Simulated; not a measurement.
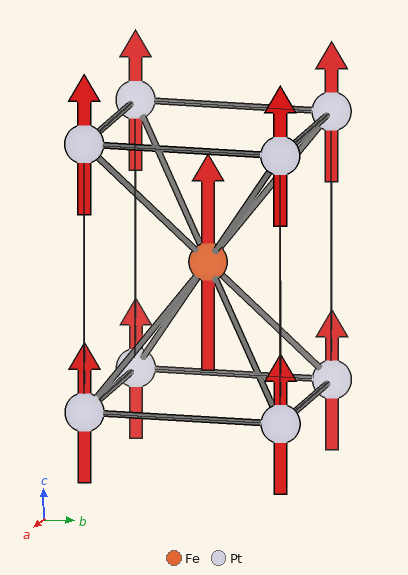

Drawn in the ball-and-stick manner and seen slightly off an axis. One simulation cell is framed, with atoms on its boundary repeated. Arrows are the site magnetic moments above 0.25 μB; longer means larger, and red and blue are up and down (without spin-orbit coupling the axis itself is arbitrary).

This is the state reached for FePt. Computed with DFT PBEsol, scalar-relativistic, plane waves, PAW. Settings: a plane-wave cutoff of 420 eV, 18×18×14 k-points, Gaussian smearing of 0.15 eV, collinear spins.

Classify the order and state the moments.

Answer. Ferromagnetic (within this cell). Site moments: 1 Fe +2.9 μB and 1 Pt +0.4 μB. The net spin moment of the whole cell is 3.3 μB.

The structure comes from a structure as deposited in the Crystallography Open Database. The cell was then strained or its atoms displaced on purpose. It went into a calculation with the program.

At this level of theory the run's own cell isn't at rest (stretched, at -5 GPa), so its distances can differ from those at equilibrium, the more so the softer the solid, and its magnetic state may change on relaxation.

Cost: the PBEsol single point behind this (2 atoms in its input) took 79 s of wall time on one thread of Intel Xeon 6975P-C (Granite Rapids), with a peak memory of 1.3 GiB. Command: `dft run input.yaml --threads 1 --pin off --max-ram 2560MiB --backend cpu --events-out ev --progress --plain --runs-dir out`. The host was shared with other jobs. The program was a development build.
